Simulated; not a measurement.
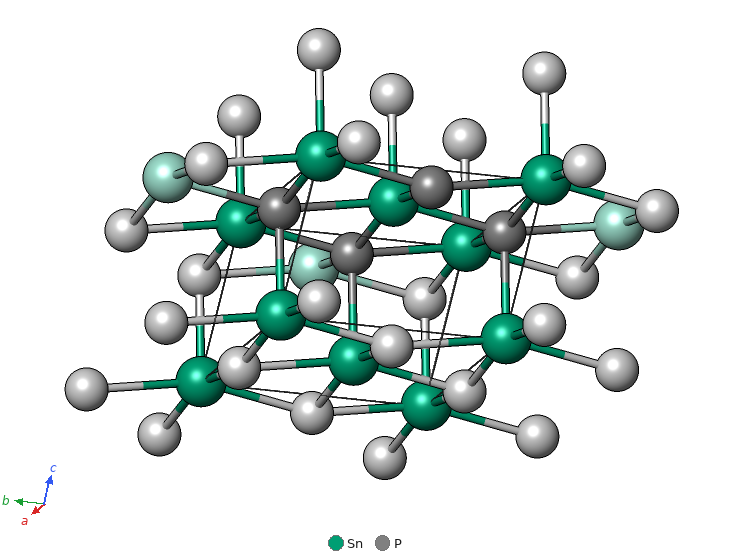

The crystal in a ball-and-stick representation, seen from a general direction. The frame is the conventional unit cell; atoms at its boundary are shown with their periodic copies. Bonded atoms from the next cells complete the picture, in fainter colours.

> Formula?

SnP. The cell holds 2 Sn, 2 P, counting shared atoms by their share.

> Identify the Bravais lattice.

Base-centred monoclinic.

> Give the space group.

Cm (No. 8), with Sn on 2a and P on 2a.

> How many neighbours does P have, and of what kind?

Five Sn in a distorted square pyramidal arrangement.

> How many neighbours does Sn have, and of what kind?

Five P in a distorted square pyramidal arrangement.

> In how many dimensions do the bonds extend?

The bonds build a three-dimensional framework.

The structure was taken from a structure as deposited in the Crystallography Open Database. The cell was then strained or its atoms displaced on purpose. The program was used for an electronic-structure calculation on it.

Timing: the run behind this (2 atoms in its input) took 4.9 min of wall time on one thread (processor not recorded). The program was a development build.
